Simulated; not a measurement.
```
La Na S
1.0
     5.73239   -5.73239    0.00000
    -5.73239   -5.73239    0.00000
     0.00000    0.00000  -12.07560
La Na S
7 8 16
Direct
  0.75026 0.24954 0.74974
  0.75028 0.74951 0.24973
  0.25026 0.74954 0.74973
  0.00571 0.49404 0.00677
  0.49466 0.49400 0.49264
  0.49470 0.00503 0.00680
  0.00568 0.00502 0.49270
  0.00328 0.00256 0.01689
  0.49719 0.00253 0.48226
  0.49715 0.49643 0.01750
  0.00330 0.49643 0.48260
  0.75028 0.24959 0.24977
  0.25025 0.24955 0.74981
  0.25029 0.74973 0.24975
  0.75021 0.74951 0.74972
  0.25013 0.24945 0.99252
  0.75004 0.24944 0.51317
  0.75028 0.74953 0.01070
  0.25032 0.74966 0.51316
  0.25001 0.24970 0.50683
  0.75016 0.24951 0.98631
  0.75028 0.74947 0.48874
  0.25029 0.74943 0.98627
  0.99349 0.99291 0.26247
  0.50244 0.99736 0.76646
  0.50704 0.50606 0.26238
  0.99805 0.50173 0.76634
  0.99355 0.50636 0.23697
  0.50241 0.50167 0.73291
  0.50673 0.99271 0.23706
  0.99808 0.99736 0.73309
```

Spin-polarised.

Method: DFT PBEsol, scalar-relativistic, plane waves, PAW.

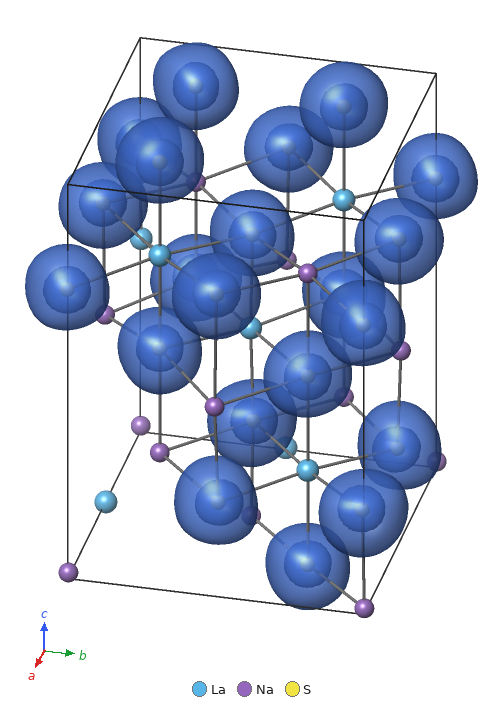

Na₈La₇S₁₆ (cell charge −2, with a compensating background) (cell with a defect). Isosurface of the ELF at 0.8 (blue), seen at an oblique angle. Core shells and regions of very low density are left out. Sticks mark near contacts.

Core electrons are frozen (PAW), and the valence fields are smoothed inside the atomic spheres.

Describe the localisation domains.

At this value the surface marks out 16 regions wrapped around S (the valence shell of each), counted in one cell of 31 atoms. Any copies at cell faces, edges or corners count once. Profiles from the grid: La–S (2.78 Å): the ELF peaks at about 0.85 in the valence shell of S, 0.8 Å from its nucleus, and drops to about 0.25 between the two atoms; an ionic contact with no shared pair. Na–S (2.84 Å): the ELF peaks at about 0.85 in the valence shell of S, 0.9 Å from its nucleus, and falls to about 0 next to Na: an ionic contact with no shared pair.

Time and hardware: the PBEsol relaxation behind this (31 atoms in its input) needed 2.8 min on 8 threads of Arm Neoverse V1, with a peak memory of 4.1 GiB. Launch command: `dft run input.yaml --threads 8 --pin off --max-ram 14336MiB --backend cpu --events-out ev --progress --plain --runs-dir out`. The host was shared, so the time is rough. The program was a development build.
